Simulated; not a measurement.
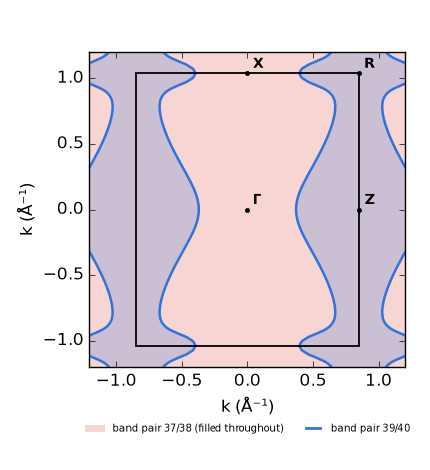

HgPd in space group P4/mmm: cut through the Fermi surface in the plane through Γ, Z and R, filled states shaded.

The calculation used DFT PBE, spin-orbit coupling, plane waves, PAW; levels and slopes on a dense k mesh at the converged density. Non-magnetic. With an inversion centre and no moment every band is doubly degenerate; a pair is shown and named once. Mesh 20×20×18, interpolated with the band slopes. Cell and positions as given, without relaxation (residual pressure 7 GPa).

At which labelled points is each band filled?

Answer.
```json
{"band": "band pair 39/40", "Γ": "empty", "Z": "filled", "R": "filled", "X": "empty"}
```

The mesh is coarse (steps of 0.10 Å⁻¹).

Run time: the run behind this (2 atoms in its input) took 9.2 min (wall time) on one thread of Arm Neoverse N1, with a peak memory of 1.1 GiB. The host was shared with other jobs. The program was a development build.
